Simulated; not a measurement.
**Run report: CO2, single-point calculation**

System: CO2 (I-42d, 6 atoms in the cell).
Method: DFT, r2SCAN, plane waves, PAW, no spin polarisation.

The structure derives from an entry of the Crystallography Open Database.

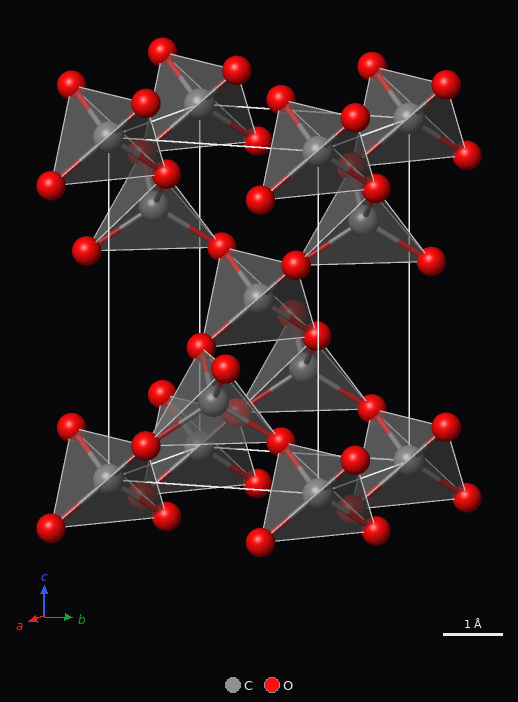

*The input geometry (polyhedral view of the cell 2 times as large as that of the calculation, set on its symmetry axes, seen slightly off an axis; polyhedra are completed across the faces of the cell). An atom can appear more than once, as a periodic image.*

### Input
```yaml
crystal:
  lattice:
    - [-1.9547201633, 1.9547201633, 2.9680978035]
    - [1.9547201633, -1.9547201633, 2.9680978035]
    - [1.9547201633, 1.9547201633, -2.9680978035]
  atoms:
    - { symbol: C, position: [0.0, 0.0, 0.0] }
    - { symbol: C, position: [0.75, 0.25, 0.5] }
    - { symbol: O, position: [0.375, 0.2922789449, 0.4172789449] }
    - { symbol: O, position: [0.7077210551, 0.125, 0.0827210551] }
    - { symbol: O, position: [0.875, 0.9577210551, 0.5827210551] }
    - { symbol: O, position: [0.0422789449, 0.625, 0.9172789449] }
  symmetry: { detect: false }
basis:
  ecutwfc: "250 eV"
  ecutrho_ratio: 4
kpoints:
  mp_grid: { grid: [8, 8, 8] }
hamiltonian:
  xc: r2scan
scf:
  occupations: { method: gaussian, width: 0.05 }
output:
  forces: true
  stress: true
  write_density: true
  write_potential: true
  elf: true
  volumetric_format: npy
```

Hardware: 4 threads of AMD EPYC (Zen 5), 32 GiB of memory available, shared host.

Command:
```bash
dft run input.yaml --threads 4 --pin off --max-ram 7168MiB --backend cpu --events-out ev --progress --plain --runs-dir out
```

### Log
```
Warning: basis.ecutwfc = 250 eV is below the records' recommended 500 eV, and the density's cutoff is lower with it unless basis.ecutrho_ratio is high enough to keep the records' density cutoff: compare with a run at a higher cutoff
Warning: basis.ecutrho_ratio = 4 (ecutrho = 1000 eV) is below the records' recommended 2000 eV
Engine: dft, x86_64-unknown-linux-gnu
Pseudopotentials: kind: paw
Pseudopotential: C, paw, valence charge 4, recommended cutoff 500 eV (meta_gga), C.paw
Pseudopotential: O, paw, valence charge 6, recommended cutoff 500 eV (meta_gga), O.paw
Functional definition: r2SCAN
  parameter k0 = 0.174
  parameter k1 = 0.065
  parameter a1 = 4.9479
  exchange = r2scan_x(k0 = k0, k1 = k1, a1 = a1)
  correlation = r2scan_c
Crystal: 6 atoms, lattice volume = 45.364 Å³
Basis set: ecut = 250 eV, 379 PW (Γ), exchange–correlation on 96×96×96 points (64 copies of the dense FFT grid, shifted against one another)
Bands: 22, of which v1, the nominal top of the filled ones, is band 16 counted from 1 (15 counted from 0)
Symmetry: 1 space group operations
k-points: 260 of 512 (time reversal used)
Non-local potential: C, projectors of the file, l = 0: 2, l = 1: 2, l = 2: 1
Non-local potential: O, projectors of the file, l = 0: 2, l = 1: 2, l = 2: 1
PAW form: soft (Blöchl's): semilocal exchange-correlation on the pseudo side does not see the compensation charge
PAW frozen core: C, regenerated for the run's functional (the file was generated under x = pbe(κ = 0.804, μ = 0.2195149727645171), c = pbe(β = 0.06672455060314922))
PAW frozen core: O, regenerated for the run's functional (the file was generated under x = pbe(κ = 0.804, μ = 0.2195149727645171), c = pbe(β = 0.06672455060314922))
PAW one-centre angular grid: C, 302 points (default); XC on 239 of its mesh's 2573 points in the sphere
PAW one-centre angular grid: O, 302 points (default); XC on 160 Gauss nodes
Initial density: superposition of atomic densities (neutral atoms: chi_scale 0, normalization atom), corrected by the library's trained network
Initial wavefunctions: pseudopotential atomic-orbital guess
Functional: x = r2scan, c = r2scan; τ floored in thin density (d = 2e-4 eV/Å³)
SCF iter   1: F=—  HF=-2764.452327 eV  |F-HF|=—  |Δ(HF+E_count)|=         —  Δρ=6.79e-2  dr2=5.46e-1  dr2_τ=6.58e-1  ethr=1.77e-3  ⟨swp⟩=5.8  Hψ=25512  notcnv=0
preconditioner: auto → none  [insulator: Δε(μ)=8.546 eV  Ē_g=20.733 eV  σ=0.050 eV  W_gap=1.00  n_scr=14 (ndim 8)  ℏωp=31.2 eV  f_vac=0.029  D(μ)=0.00/eV (n_scr^D=0)  ε∞_Penn≈3.3]
SCF iter   2: F=—  HF=-2764.513300 eV  |F-HF|=—  |Δ(HF+E_count)|=   6.10e-2  Δρ=2.79e-2  dr2=8.76e-2  dr2_τ=3.16e-2  ethr=1.71e-3  ⟨swp⟩=2.8  Hψ=12429  notcnv=0  defer=520
SCF iter   3: F=—  HF=-2764.523026 eV  |F-HF|=—  |Δ(HF+E_count)|=   9.73e-3  Δρ=8.29e-3  dr2=1.02e-2  dr2_τ=4.93e-3  ethr=2.74e-4  ⟨swp⟩=2.0  Hψ=9360  notcnv=0  defer=520
SCF iter   4: F=—  HF=-2764.522698 eV  |F-HF|=—  |Δ(HF+E_count)|=   3.28e-4  Δρ=1.89e-3  dr2=7.38e-4  dr2_τ=3.03e-4  ethr=3.19e-5  ⟨swp⟩=2.0  Hψ=10263  notcnv=0  defer=520
SCF iter   5: F=—  HF=-2764.522853 eV  |F-HF|=—  |Δ(HF+E_count)|=   1.54e-4  Δρ=2.97e-4  dr2=1.54e-5  dr2_τ=5.64e-6  ethr=2.31e-6  ⟨swp⟩=2.4  Hψ=8409  notcnv=0  defer=520
SCF iter   6: F=—  HF=-2764.522866 eV  |F-HF|=—  |Δ(HF+E_count)|=   1.34e-5  Δρ=3.22e-5  dr2=1.31e-7  dr2_τ=5.07e-8  ethr=4.82e-8  ⟨swp⟩=2.6  Hψ=10484  notcnv=0  defer=520
SCF iter   7: F=-2764.522866 eV  HF=-2764.522866 eV  |F-HF|=1.30e-10  |Δ(HF+E_count)|=   2.77e-7  Δρ=4.50e-6  dr2=4.00e-9  dr2_τ=6.45e-10  ethr=3.13e-10  ⟨swp⟩=13.2  Hψ=40487  notcnv=0
SCF 1 converged in 7 iterations: F = -2764.522866 eV  dr2 = 4.00e-9
  greatest PAW one-centre occupation: 0.888 electrons in one spin orbital (limit 2), on the O atom at site 5 (counted from 0), in its partial waves of l = 0
```

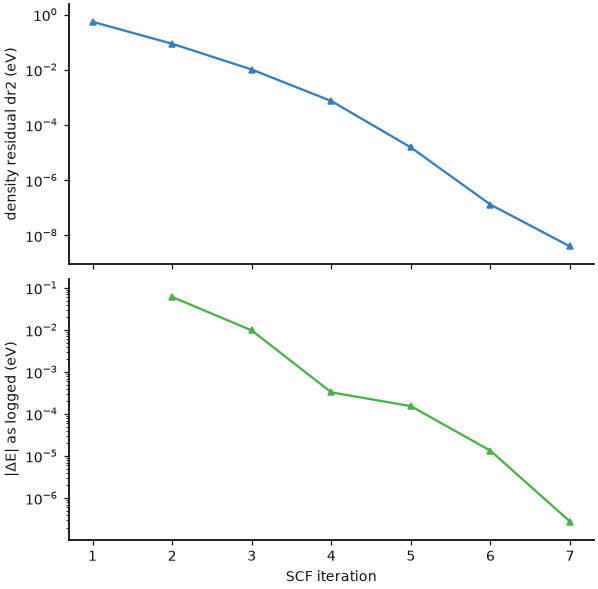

*Convergence of the self-consistent field: density residual dr2 and size of the energy change against the SCF iteration.*

The residual falls at every step.

```
SCF converged after 7 iterations
Free energy (F): -2764.522866 eV
Harris-Foulkes:  -2764.522866 eV  (|F-HF|=1.30e-10)
Internal energy: -2764.522866 eV  (E = F + TS)
E sigma→0 (E₀):  -2764.522866 eV
Fermi energy:    9.336640 eV
--- Per-component energies (eV) ---
  E_band       = -132.351464
  E_kinetic    = 917.559093
  E_local      = -1717.100006  (includes V_loc(G=0)·N_el)
  E_nonlocal   = 209.845650
  E_hartree    = 567.882766
  E_xc         = -393.866671
  E_vxc        = -563.974002  (∫ρ·V_xc dr)
  E_paw        = -832.131241  (= ΣΔE_a)
  E_vpaw       = -150.646831  (= ΣTr[D̂ρ^β])
  E_aug_tail   = 0.056531  (compensation charges beyond the density's cutoff)
  E_vtau       = 36.144092  (kinetic-family band-sum trace: ∫τ·v_τ [+ j·A + Jᵃ·Aᵃ] dr)
  E_ewald      = -1516.591677
  E_core_change = -0.177311  (= ΣΔE_core)
  E_smearing   = -0.000000  (= −TS)
  E_closure    = 0.000000  (closes the sum)
  Σ components = -2764.522866   (vs F -2764.522866, Δ=0.00e0)
--- Forces (eV/Å), atoms counted from 1 ---
  atom   1  C      0.00000091     0.00000303     0.00000333
  atom   2  C     -0.00000061    -0.00000308    -0.00000347
  atom   3  O      0.77567003     0.00000047     0.00000016
  atom   4  O     -0.00000086    -0.77565511    -0.00000000
  atom   5  O     -0.77565961     0.00000014     0.00000001
  atom   6  O     -0.00000129     0.77565262    -0.00000044
  max |Σ_I F_I| component: 8.57e-6 eV/Å
--- Stress (GPa, compression-positive) ---
       11.045447      -0.000000      -0.000002
       -0.000000      11.045433       0.000010
       -0.000002       0.000010       5.868660
  P = ⅓ Tr σ = 9.3198 GPa (93.198 kbar)
--- Band table (eV; the first three rows and the last of 260) ---
  k-point 0: bands = ["-20.6463", "-15.3553", "-15.3553", "-14.6553", "-10.3166", "-4.8156", "-4.8156", "-3.3746", "0.2420", "1.1358", "2.5044", "3.9415", "3.9415", "4.4192", "4.4192", "4.7729", "13.6435", "14.9996", "15.6941", "15.6941", "18.8774", "18.9290"]
  k-point 1: bands = ["-20.5058", "-15.7428", "-15.4085", "-14.7441", "-9.9494", "-5.1582", "-4.6979", "-3.3160", "0.0467", "1.3292", "2.5565", "3.5920", "3.8977", "3.9486", "4.0630", "4.5899", "13.8470", "15.2983", "15.6588", "15.7558", "18.7080", "18.8222"]
  k-point 2: bands = ["-20.0856", "-16.5848", "-15.4741", "-14.9773", "-9.0704", "-5.6943", "-4.1396", "-3.0219", "-0.2438", "1.8531", "2.4651", "2.7898", "3.7922", "3.8084", "4.2435", "4.4233", "14.1971", "15.2540", "16.1154", "16.2552", "18.3738", "19.0693"]
  k-point 259: bands = ["-18.5270", "-18.5270", "-15.6437", "-15.6437", "-6.1109", "-6.1109", "-3.6012", "-3.6012", "1.5376", "1.5376", "1.5886", "1.5886", "2.0584", "2.0584", "5.0296", "5.0296", "15.0344", "15.0344", "16.7492", "16.7492", "17.4063", "17.4063"]
```

### File rho_z.tsv
```
# z_ang	rho[e/angstrom^3]
# format = dft-planar-average/11
# lattice	-1.954720163	1.954720163	2.968097804
# lattice	1.954720163	-1.954720163	2.968097804
# lattice	1.954720163	1.954720163	-2.968097804
# sites	6
# site	6	0.000000000	0.000000000	0.000000000
# site	6	0.000000000	1.954720163	1.484048902
# site	8	0.653967053	0.977360082	0.742024451
# site	8	-0.977360082	1.300753110	2.226073353
# site	8	1.300753110	0.977360082	3.710122254
# site	8	2.932080245	0.653967053	-0.742024451
0.000000	8.789023e-1
0.169002	8.535250e-1
0.338003	7.872087e-1
0.507005	7.019909e-1
0.676007	6.201938e-1
0.845008	5.607188e-1
1.014010	5.387622e-1
1.183012	5.607189e-1
1.352014	6.201938e-1
1.521015	7.019910e-1
1.690017	7.872088e-1
1.859019	8.535251e-1
2.028020	8.789024e-1
2.197022	8.535251e-1
2.366024	7.872088e-1
2.535025	7.019909e-1
2.704027	6.201938e-1
2.873029	5.607188e-1
3.042031	5.387621e-1
3.211032	5.607188e-1
3.380034	6.201938e-1
3.549036	7.019909e-1
3.718037	7.872087e-1
3.887039	8.535250e-1
```

### File v_z.tsv
```
# z_ang	v_es[eV]	v_tot[eV]
# format = dft-planar-average/11
# xc	r2scan
# density_cutoff_ev	1000
# datasets	C=:simpson_from_first_knot:soft:shift=0	O=:simpson_from_first_knot:soft:shift=0
# lattice	-1.954720163	1.954720163	2.968097804
# lattice	1.954720163	-1.954720163	2.968097804
# lattice	1.954720163	1.954720163	-2.968097804
# sites	6
# site	6	0.000000000	0.000000000	0.000000000
# site	6	0.000000000	1.954720163	1.484048902
# site	8	0.653967053	0.977360082	0.742024451
# site	8	-0.977360082	1.300753110	2.226073353
# site	8	1.300753110	0.977360082	3.710122254
# site	8	2.932080245	0.653967053	-0.742024451
0.000000	-7.200655e-1	-1.340250e1
0.169002	-3.141468e-1	-1.284532e1
0.338003	8.144014e-1	-1.138366e1
0.507005	2.497940e0	-9.358993e0
0.676007	4.161938e0	-7.366058e0
0.845008	5.061223e0	-6.158033e0
1.014010	5.287525e0	-5.792662e0
1.183012	5.061224e0	-6.158032e0
1.352014	4.161939e0	-7.366056e0
1.521015	2.497942e0	-9.358991e0
1.690017	8.144042e-1	-1.138366e1
1.859019	-3.141438e-1	-1.284532e1
2.028020	-7.200625e-1	-1.340250e1
2.197022	-3.141442e-1	-1.284532e1
2.366024	8.144034e-1	-1.138366e1
2.535025	2.497941e0	-9.358992e0
2.704027	4.161938e0	-7.366057e0
2.873029	5.061223e0	-6.158033e0
3.042031	5.287524e0	-5.792663e0
3.211032	5.061222e0	-6.158034e0
3.380034	4.161937e0	-7.366059e0
3.549036	2.497940e0	-9.358994e0
3.718037	8.144010e-1	-1.138366e1
3.887039	-3.141470e-1	-1.284532e1
```

### Results in brief

```tsv
quantity	value
outcome	converged
space group (tolerance 0.01 Å)	I-42d (122)
electrons treated	32
free energy	−2764.5229 eV
Fermi energy	9.337 eV
gap on the k-point mesh	8.61 eV
pressure	9.32 GPa
largest force (length of the vector)	0.776 eV/Å
wall time	3.5 s (CPU time 13 s)
peak memory	0.54 GiB
```

### Remarks

Settings noted for this run: basis.ecutwfc = "250 eV", crystal.symmetry = {"detect": false}. These settings are looser than, or depart from, a standard set-up, so the numbers are not reference values for this system. Warnings of the run: the cutoff is below the recommended one. The mesh needn't hold the band edges, so the true gap of this method can differ.
